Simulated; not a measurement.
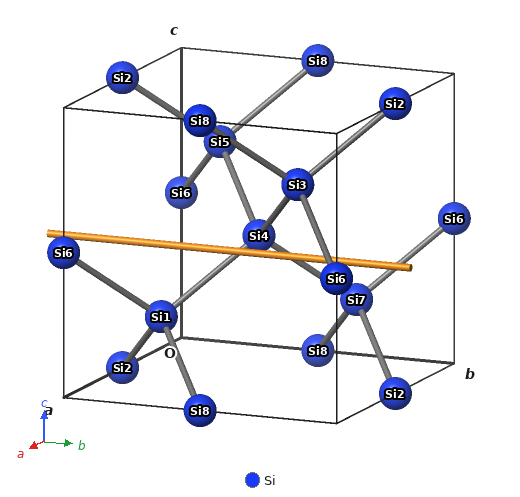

The coloured rod is the axis of a symmetry operation of the crystal. Crystal: Si, the input geometry of an electronic-structure calculation (not necessarily at equilibrium). The drawing is computed from the coordinates (standard cell, symmetry found to 0.002 Å).

a = 5.470 Å, b = 5.470 Å, c = 5.470 Å, α = 90.00°, β = 90.00°, γ = 90.00°.

```json
{"atom": "Si1", "x": "0.7500", "y": "0.2500", "z": "0.2500"}
{"atom": "Si2", "x": "0.5000", "y": "0.0000", "z": "0.0000"}
{"atom": "Si3", "x": "0.7500", "y": "0.7500", "z": "0.7500"}
{"atom": "Si4", "x": "0.5000", "y": "0.5000", "z": "0.5000"}
{"atom": "Si5", "x": "0.2500", "y": "0.2500", "z": "0.7500"}
{"atom": "Si6", "x": "0.0000", "y": "0.0000", "z": "0.5000"}
{"atom": "Si7", "x": "0.2500", "y": "0.7500", "z": "0.2500"}
{"atom": "Si8", "x": "0.0000", "y": "0.5000", "z": "0.0000"}
```

Take the operation x, y, z → z+1/4, y+1/4, −x+5/4.

**What kind of operation is it, and where does it lie?**

It is a 4₁ screw rotation with translation (0, 1/4, 0), about the line along [0 1 0] through (3/4, 1/2, 1/2).

**Onto which atom does it carry each atom (up to whole multiples of a, b and c)?**

Si1 → Si4, Si2 → Si5, Si3 → Si6, Si4 → Si3, Si5 → Si8, Si6 → Si1, Si7 → Si2, Si8 → Si7.

A run of the PBE single point behind this (16 atoms in its input) needed 0.37 s of wall time on 4 threads of AMD EPYC 9R45 (Zen 5), with a peak memory of 0.44 GiB. Launch command: `dft run input.yaml --threads 4 --pin off --max-ram 8192MiB --backend cpu --events-out ev --progress --plain --runs-dir out`. The host was shared, so the time is rough. The program was a development build.
